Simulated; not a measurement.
## Run report: W2N3, single-point calculation

The run: single-point calculation of W2N3 (10 atoms in the cell). Method and program: DFT PBEsol, scalar-relativistic, plane waves, PAW, spin-polarised.

The structure derives from a Materials Project entry. Figures and captions count atoms from 1; the log counts them from 0 in places.

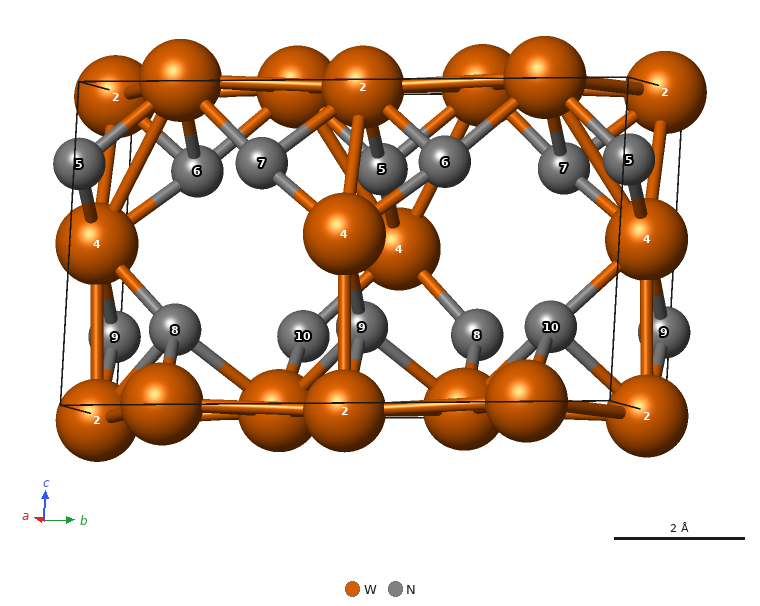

Fig. 1: The structure (ball-and-stick view of the cell 2 times as large as that of the calculation, set on its symmetry axes, seen at an oblique angle; atoms are numbered from 1 in the order of the input). An atom can appear more than once, as a periodic image.

## Key numbers

```tsv
quantity	value
outcome	converged
space group (tolerance 0.01 Å)	Cm (8)
electrons treated	86
free energy	−43303.1505 eV
Fermi energy	16.618 eV
gap on the k-point mesh	none (metallic)
net moment of the cell	0.00 μB
integrated absolute moment	0.00 μB
pressure	−5.39 GPa
largest force (length of the vector)	0.281 eV/Å
hardware	2 threads of AMD EPYC (Zen 5), 32 GiB of memory available, shared host
wall time	5 s (CPU time 9.6 s)
peak memory	0.56 GiB
```

## Remarks

Warnings of the run: spin is on but no starting moments are given. Spin–orbit coupling is left out, which matters for W. The cell is under a tension of 5.4 GPa at this level, so it is not at its volume of zero pressure.

## The input
```yaml
crystal:
  lattice:
    - [2.5016804927, -4.3058397411, 0.0]
    - [2.5016804927, 4.3058397411, 0.0]
    - [-1.6846897359, 0.0, 5.0804825965]
  atoms:
    - { symbol: W, position: [0.00637629, 0.6693099, 0.0090724] }
    - { symbol: W, position: [0.3225142, 0.3225142, 0.98428515] }
    - { symbol: W, position: [0.6693099, 0.00637629, 0.0090724] }
    - { symbol: W, position: [0.508161, 0.508161, 0.52139123] }
    - { symbol: "N", position: [0.90618621, 0.90618621, 0.74986495] }
    - { symbol: "N", position: [0.25501403, 0.58801598, 0.74713123] }
    - { symbol: "N", position: [0.58801598, 0.25501403, 0.74713123] }
    - { symbol: "N", position: [0.41956254, 0.73587042, 0.25056135] }
    - { symbol: "N", position: [0.09632643, 0.09632643, 0.25292869] }
    - { symbol: "N", position: [0.73587042, 0.41956254, 0.25056135] }
basis:
  ecutwfc: 420
kpoints:
  mp_grid: { grid: [4, 4, 4] }
hamiltonian:
  xc: pbesol
scf:
  occupations: { method: gaussian, width: 0.1 }
  lower_state_search: "off"
output:
  forces: true
  stress: true
  eigenvalues: true
  populations: true
magnetization:
  spin_polarized: true
```

Launched with:
```bash
dft run input.yaml --threads 2 --pin off --max-ram 5120MiB --backend cpu --events-out ev --progress --plain --runs-dir out
```

## What the program printed
```
band count auto-derived: 61 (N_el = 86.0; filled up to band 43; 53 by the electrons, moments and atoms)
Engine: dft, x86_64-unknown-linux-gnu
Pseudopotentials: kind: paw
Pseudopotential: W, paw, valence charge 14, recommended cutoff 420 eV (normal), W.paw
Pseudopotential: N, paw, valence charge 5, recommended cutoff 420 eV (normal), N.paw
Functional definition: PBEsol
  exchange = pbesol_x
  correlation = pbesol_c
Crystal: 10 atoms, lattice volume = 109.452 Å³
Basis set: ecut = 420 eV, 2129 PW (Γ), exchange–correlation on 72×72×72 points (8 copies of the dense FFT grid, shifted against one another)
Bands: 61, of which v1, the nominal top of the filled ones, is band 43 counted from 1 (42 counted from 0)
Symmetry: 2 space group operations
Space group: Cm (ITA 8), of the structure as read, at distance tolerance 4.8e-5 Å
k-points: 24 of 64 (time reversal used)
Non-local potential: W, projectors of the file, l = 0: 3, l = 1: 2, l = 2: 2, l = 3: 1
Non-local potential: N, projectors of the file, l = 0: 2, l = 1: 2, l = 2: 1
PAW form: soft (Blöchl's): semilocal exchange-correlation on the pseudo side does not see the compensation charge
PAW frozen core: W, regenerated for the run's functional, and the local potential with it (the file was generated under x = pbe(κ = 0.804, μ = 0.2195149727645171), c = pbe(β = 0.06672455060314922))
PAW frozen core: N, regenerated for the run's functional, and the local potential with it (the file was generated under x = pbe(κ = 0.804, μ = 0.2195149727645171), c = pbe(β = 0.06672455060314922))
PAW one-centre angular grid: W, 590 points (default); XC on 64 Gauss nodes
PAW one-centre angular grid: N, 110 points (default); XC on 64 Gauss nodes
Initial density: superposition of atomic densities (chi_scale 0.1, normalization cell, long waves kept (reshape's long-wave potential 0.03 eV rms))
Initial wavefunctions: pseudopotential atomic-orbital guess
Functional: x = pbesol(κ = 0.804, μ = 0.12345679012345678), c = pbesol(β = 0.046)
SCF iter   1: F=—  HF=-43307.870832 eV  |F-HF|=—  |Δ(HF+E_count)|=         —  Δρ=6.12e-2 (↑6.12e-2 ↓6.12e-2)  dr2=2.03e1  dr2_m=0.00e0  M=0.000 μB ∫|m|=0.000 μB  β_m=0.30  ethr=3.10e-3  ⟨swp⟩=6.0  Hψ=5944  notcnv=0  defer=25
preconditioner: auto → Kerker (q_TF=auto, 2.621 Å⁻¹)  [metal: Δε(μ)=0.024 eV  Ē_g=11.801 eV  σ=0.100 eV  W_gap=0.13  n_scr=32 (ndim 8)  ℏωp=26.1 eV  f_vac=0.001  D(μ)=0.35/eV (n_scr^D=0)]
spin=Collinear: Kerker preconditioning applied to the charge; magnetization (m = ρ↑ − ρ↓) channel mixes plain (no charge-response kernel on spin).
SCF iter   2: F=—  HF=-43304.304371 eV  |F-HF|=—  |Δ(HF+E_count)|=    3.57e0  Δρ=3.13e-2 (↑3.13e-2 ↓3.13e-2)  dr2=5.22e0  dr2_m=0.00e0  M=0.000 μB ∫|m|=0.000 μB  β_m=0.43  ethr=3.10e-3  ⟨swp⟩=2.8  Hψ=2367  notcnv=0  defer=280
preconditioner: auto → Resta (q_TF=auto, 2.621 Å⁻¹)  ε∞=6.3  [insulator: Δε(μ)=0.350 eV  Ē_g=11.372 eV  σ=0.100 eV  W_gap=0.99  n_scr=32 (ndim 8)  ℏωp=26.1 eV  f_vac=0.002  D(μ)=0.02/eV (n_scr^D=0)  ε∞_Penn≈6.3]
spin=Collinear: Resta preconditioning applied to the charge; magnetization (m = ρ↑ − ρ↓) channel mixes plain (no charge-response kernel on spin).
SCF iter   3: F=—  HF=-43299.110812 eV  |F-HF|=—  |Δ(HF+E_count)|=    5.19e0  Δρ=4.24e-2 (↑4.24e-2 ↓3.10e-2)  dr2=3.98e0  dr2_m=8.71e-1  M=4.006 μB ∫|m|=4.006 μB  ethr=3.10e-3  ⟨swp⟩=3.0  Hψ=2091  notcnv=0  defer=280
Mixer restart at iter 3: flushing history
SCF iter   4: F=—  HF=-43302.697670 eV  |F-HF|=—  |Δ(HF+E_count)|=         —  Δρ=3.06e-2 (↑3.06e-2 ↓2.90e-2)  dr2=4.96e-1  dr2_m=7.40e-1  M=0.093 μB ∫|m|=0.410 μB  β_m=0.43  ethr=3.10e-3  ⟨swp⟩=3.5  Hψ=4598  notcnv=0  defer=479
SCF iter   5: F=—  HF=-43302.980271 eV  |F-HF|=—  |Δ(HF+E_count)|=   2.83e-1  Δρ=1.85e-2 (↑1.85e-2 ↓1.77e-2)  dr2=2.21e-1  dr2_m=2.69e-1  M=0.052 μB ∫|m|=0.285 μB  β_m=0.71  ethr=5.77e-4  ⟨swp⟩=2.0  Hψ=3173  notcnv=0  defer=479
SCF iter   6: F=—  HF=-43303.151973 eV  |F-HF|=—  |Δ(HF+E_count)|=   1.72e-1  Δρ=3.21e-3 (↑2.12e-3 ↓3.21e-3)  dr2=4.15e-2  dr2_m=1.44e-3  M=0.001 μB ∫|m|=0.066 μB  β_m=0.65  ethr=2.57e-4  ⟨swp⟩=2.0  Hψ=4416  notcnv=0  defer=479
Mixer restart at iter 6: flushing history
SCF iter   7: F=—  HF=-43303.149028 eV  |F-HF|=—  |Δ(HF+E_count)|=         —  Δρ=8.79e-4 (↑8.79e-4 ↓8.79e-4)  dr2=5.64e-3  dr2_m=0.00e0  M=0.000 μB ∫|m|=0.000 μB  β_m=0.65  ethr=4.83e-5  ⟨swp⟩=3.2  Hψ=2489  notcnv=0  defer=197
SCF iter   8: F=—  HF=-43303.149639 eV  |F-HF|=—  |Δ(HF+E_count)|=   6.12e-4  Δρ=5.41e-4 (↑5.41e-4 ↓5.41e-4)  dr2=2.56e-3  dr2_m=0.00e0  M=0.000 μB ∫|m|=0.000 μB  β_m=0.83  ethr=6.56e-6  ⟨swp⟩=2.5  Hψ=2150  notcnv=0  defer=197
SCF iter   9: F=—  HF=-43303.150316 eV  |F-HF|=—  |Δ(HF+E_count)|=   6.77e-4  Δρ=4.45e-4 (↑4.45e-4 ↓4.45e-4)  dr2=1.23e-3  dr2_m=0.00e0  M=0.000 μB ∫|m|=0.000 μB  β_m=0.83  ethr=2.98e-6  ⟨swp⟩=2.0  Hψ=1705  notcnv=0  defer=197
SCF iter  10: F=—  HF=-43303.150507 eV  |F-HF|=—  |Δ(HF+E_count)|=   1.91e-4  Δρ=5.05e-5 (↑5.05e-5 ↓5.05e-5)  dr2=9.70e-6  dr2_m=0.00e0  M=0.000 μB ∫|m|=0.000 μB  β_m=0.92  ethr=1.44e-6  ⟨swp⟩=2.0  Hψ=1844  notcnv=0  defer=197
SCF iter  11: F=—  HF=-43303.150537 eV  |F-HF|=—  |Δ(HF+E_count)|=   2.95e-5  Δρ=3.53e-5 (↑3.53e-5 ↓3.53e-5)  dr2=7.92e-6  dr2_m=0.00e0  M=0.000 μB ∫|m|=0.000 μB  β_m=0.78  ethr=1.13e-8  ⟨swp⟩=2.0  Hψ=2199  notcnv=0  defer=197
SCF iter  12: F=—  HF=-43303.150537 eV  |F-HF|=—  |Δ(HF+E_count)|=   1.73e-8  Δρ=1.01e-5 (↑1.01e-5 ↓1.01e-5)  dr2=5.15e-7  dr2_m=0.00e0  M=0.000 μB ∫|m|=0.000 μB  β_m=0.89  ethr=9.21e-9  ⟨swp⟩=2.0  Hψ=1802  notcnv=0  defer=197
SCF iter  13: F=-43303.150538 eV  HF=-43303.150538 eV  |F-HF|=2.99e-8  |Δ(HF+E_count)|=   5.30e-7  Δρ=3.18e-6 (↑3.18e-6 ↓3.18e-6)  dr2=6.36e-8  dr2_m=0.00e0  M=0.000 μB ∫|m|=0.000 μB  ethr=1.16e-10  ⟨swp⟩=11.0  Hψ=7777  notcnv=0
SCF 1 converged in 13 iterations: F = -43303.150538 eV  dr2 = 6.36e-8
  greatest PAW one-centre occupation: 1.000 electrons in one spin orbital (limit 2), on the W atom at site 3 (counted from 0), in its partial waves of l = 0
```

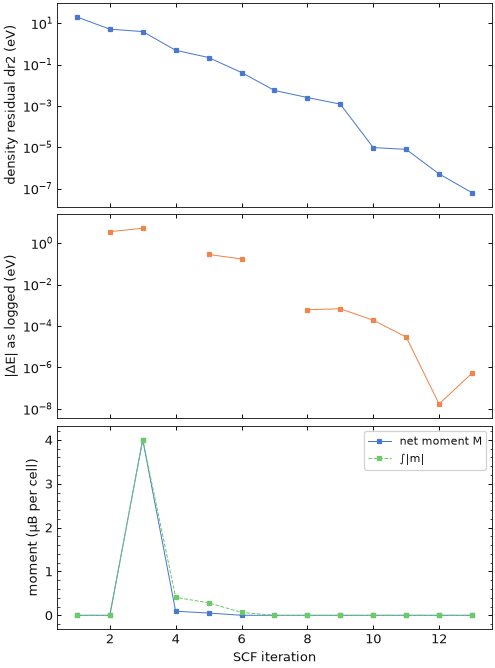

Fig. 2: Convergence of the self-consistent field: density residual dr2, size of the energy change and magnetic moment against the SCF iteration. The residual falls at every step. The net moment starts and ends at 0.0 μB per cell, with excursions between 0.0 and 4.0 on the way, and ∫|m| falls to zero.

```
SCF converged after 13 iterations
Magnetization: 0.0000 μB (43.0000 up, 43.0000 down)
Absolute magnetization: 0.0000 μB (∫|ρ↑−ρ↓|)
Spin contamination: 0.0000 ħ² per cell (⟨S²⟩ above its minimum at these occupations)
Per-site moments (μB) at R_I (Å): [(0.0, 0.8615448523383786), (0.0, 0.8522027146496349), (0.0, 0.8615448523383786), (0.0, 0.8175808234766337), (0.0, 0.8175808234766337), (0.0, 0.8284525170323219), (0.0, 0.8284525170323219), (0.0, 0.8615448523383786), (0.0, 0.862581628795857), (0.0, 0.8615448523383786)]
Free energy (F): -43303.150538 eV
Harris-Foulkes:  -43303.150538 eV  (|F-HF|=2.99e-8)
Internal energy: -43303.150198 eV  (E = F + TS)
E sigma→0 (E₀):  -43303.150368 eV
Entropy (-TS):   -0.000340 eV (-0.034 meV/atom)
Fermi energy:    16.618192 eV
--- Per-component energies (eV) ---
  E_band       = -510.887109
  E_kinetic    = 2582.626482
  E_local      = -4853.151441  (includes V_loc(G=0)·N_el)
  E_nonlocal   = 279.733161
  E_hartree    = 1755.032505
  E_xc         = -1418.110489
  E_vxc        = -1410.452392  (∫ρ·V_xc dr)
  E_paw        = -34475.696192  (= ΣΔE_a)
  E_vpaw       = -619.712938  (= ΣTr[D̂ρ^β])
  E_aug_tail   = 0.000362  (compensation charges beyond the density's cutoff)
  E_ewald      = -7174.640348
  E_core_change = 1.055762  (= ΣΔE_core)
  E_smearing   = -0.000340  (= −TS)
  E_closure    = 0.000000  (closes the sum)
  Σ components = -43303.150538   (vs F -43303.150538, Δ=0.00e0)
--- Forces (eV/Å), atoms counted from 1 ---
  atom   1  W     -0.00486917     0.01901514    -0.17033893
  atom   2  W      0.03414851     0.00000000    -0.06246734
  atom   3  W     -0.00486917    -0.01901514    -0.17033893
  atom   4  W     -0.02981489     0.00000000     0.15598535
  atom   5  N      0.08963072     0.00000000     0.26642665
  atom   6  N     -0.03951555     0.06598351     0.24912213
  atom   7  N     -0.03951555    -0.06598351     0.24912213
  atom   8  N     -0.01656910    -0.04635001    -0.17777676
  atom   9  N      0.02794512     0.00000000    -0.16201199
  atom  10  N     -0.01656910     0.04635001    -0.17777676
  max |Σ_I F_I| component: 5.44e-5 eV/Å
--- Stress (GPa, compression-positive) ---
       -5.154711       0.000000       0.006021
        0.000000      -5.214286       0.000000
        0.006021       0.000000      -5.809376
  P = ⅓ Tr σ = -5.3928 GPa (-53.928 kbar)
--- Band table (eV; the first three rows and the last of 48) ---
  k-point 0 ↑: bands = ["-59.3881", "-58.4056", "-58.3429", "-58.2851", "-23.9195", "-23.5837", "-23.5765", "-22.9965", "-22.9710", "-22.8872", "-22.8654", "-22.7019", "-22.5704", "-22.5552", "-22.2980", "-22.2761", "-1.1859", "1.0816", "1.1703", "1.8633", "1.9252", "2.1958", "7.5553", "8.5952", "8.9622", "9.0881", "9.8918", "10.0892", "10.8616", "11.0288", "11.0957", "11.7087", "11.7716", "11.9334", "12.0044", "13.1177", "13.1867", "13.4258", "13.7718", "14.6437", "15.3961", "15.4347", "15.6708", "17.1439", "17.4302", "17.9967", "18.1613", "18.9441", "19.0772", "19.1340", "19.3480", "19.4746", "20.7830", "21.0841", "21.1657", "21.6169", "21.9664", "22.2306", "22.4793", "23.8454", "24.0091"]
  k-point 1 ↑: bands = ["-59.3879", "-58.4057", "-58.3429", "-58.2852", "-23.8784", "-23.5880", "-23.5723", "-22.9914", "-22.9752", "-22.8881", "-22.8709", "-22.7442", "-22.5718", "-22.5549", "-22.2974", "-22.2761", "-0.9021", "1.0955", "1.1404", "1.6317", "1.8976", "1.9070", "8.1726", "8.5574", "8.9787", "9.6836", "9.7932", "10.0879", "10.3234", "10.4555", "11.4175", "11.6538", "11.9595", "12.1739", "12.5886", "12.8235", "13.0995", "13.2321", "13.4940", "13.7436", "15.4098", "15.5939", "16.4513", "17.1584", "17.1648", "18.0193", "18.1486", "18.6067", "18.7767", "18.8001", "19.7128", "19.7294", "20.9204", "21.1440", "21.2254", "21.8649", "21.9274", "22.3370", "22.3386", "23.8124", "23.9842"]
  k-point 2 ↑: bands = ["-59.3877", "-58.4058", "-58.3429", "-58.2854", "-23.8324", "-23.5940", "-23.5681", "-22.9865", "-22.9794", "-22.8889", "-22.8794", "-22.7860", "-22.5734", "-22.5547", "-22.2970", "-22.2762", "-0.4710", "0.9646", "1.0354", "1.2053", "1.8643", "1.9398", "8.4727", "8.9266", "9.0608", "9.5681", "9.6335", "10.2797", "10.5025", "10.8205", "11.3816", "11.7066", "11.8326", "11.8964", "12.1428", "12.4254", "13.1207", "13.2115", "13.4587", "13.7367", "15.4910", "15.5422", "16.7500", "17.1432", "17.3305", "17.7675", "18.1422", "18.3848", "18.4694", "18.5418", "19.9394", "20.0124", "20.8912", "21.3960", "21.4902", "21.7092", "21.9633", "22.2559", "22.4450", "23.7438", "23.9945"]
  k-point 23 ↓: bands = ["-59.3877", "-58.3784", "-58.3599", "-58.2960", "-23.8411", "-23.5976", "-23.5727", "-23.1902", "-22.8477", "-22.8273", "-22.7127", "-22.6493", "-22.5730", "-22.4767", "-22.4727", "-22.4600", "0.4579", "0.6090", "0.9647", "1.0864", "1.6243", "1.6944", "8.2729", "9.0147", "9.6570", "9.7049", "9.8336", "10.1466", "10.6043", "10.8187", "11.0959", "11.4730", "11.4893", "11.6154", "11.6986", "13.0221", "13.1120", "13.3659", "13.6903", "13.7297", "14.6497", "14.8336", "15.0492", "17.5422", "17.7602", "18.1168", "19.0555", "19.4537", "19.7475", "19.8350", "19.9227", "19.9969", "20.2884", "20.4776", "21.1469", "21.3753", "21.7133", "22.1949", "22.7681", "23.5145", "25.3515"]
--- Löwdin populations: 10 sites ---
  site symbol       q [e]    m [muB]
     0      W     13.0242     0.0000
     1      W     13.0551     0.0000
     2      W     13.0242     0.0000
     3      W     12.6454     0.0000
     4      N      5.6020     0.0000
     5      N      5.6068     0.0000
     6      N      5.6068     0.0000
     7      N      5.6572     0.0000
     8      N      5.6646     0.0000
     9      N      5.6572     0.0000
  spilling = 0.005308 (of n_electrons = 86.000000)
```

## File populations.tsv
```
# site	symbol	l	j	q_up	q_dn
# orbitals = lowdin
# n_electrons = 86.000000
# spilling = 0.005308
0	W	0_5S	-	0.982005	0.982005
0	W	0_6S	-	0.262666	0.262666
0	W	1_5P	-	2.993834	2.993834
0	W	2_5D	-	2.273587	2.273587
1	W	0_5S	-	0.979874	0.979874
1	W	0_6S	-	0.260995	0.260995
1	W	1_5P	-	2.993995	2.993995
1	W	2_5D	-	2.292690	2.292690
2	W	0_5S	-	0.982005	0.982005
2	W	0_6S	-	0.262666	0.262666
2	W	1_5P	-	2.993834	2.993834
2	W	2_5D	-	2.273587	2.273587
3	W	0_5S	-	0.981104	0.981104
3	W	0_6S	-	0.269802	0.269802
3	W	1_5P	-	2.991455	2.991455
3	W	2_5D	-	2.080345	2.080345
4	N	0_2S	-	0.777304	0.777304
4	N	1_2P	-	2.023688	2.023688
5	N	0_2S	-	0.784992	0.784992
5	N	1_2P	-	2.018408	2.018408
6	N	0_2S	-	0.784992	0.784992
6	N	1_2P	-	2.018408	2.018408
7	N	0_2S	-	0.783807	0.783807
7	N	1_2P	-	2.044809	2.044809
8	N	0_2S	-	0.787035	0.787035
8	N	1_2P	-	2.045270	2.045270
9	N	0_2S	-	0.783807	0.783807
9	N	1_2P	-	2.044809	2.044809
```

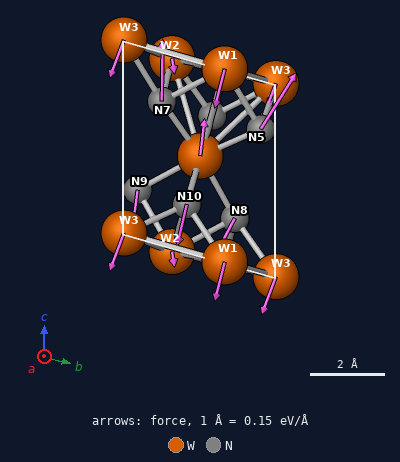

Fig. 3: Forces on the atoms as pink arrows (ball-and-stick view of the cell of the calculation, along the a axis; atoms are numbered from 1 in the order of the input). The largest act on N5 (0.28 eV/Å); N6, N7 (0.26 eV/Å); N8, N10 (0.18 eV/Å); W1, W3 (0.17 eV/Å), among others. The geometry is not a stationary point of this energy.

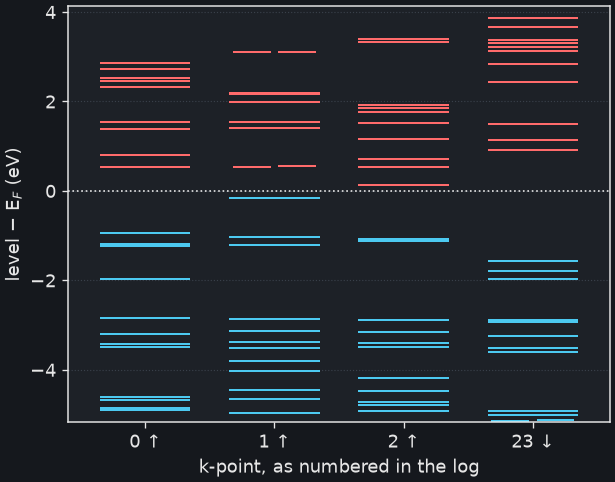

Fig. 4: Kohn–Sham levels near the Fermi level (dotted) at the few k-points that the log prints; levels within 0.02 eV of each other stand side by side. The system is metallic on the full mesh.
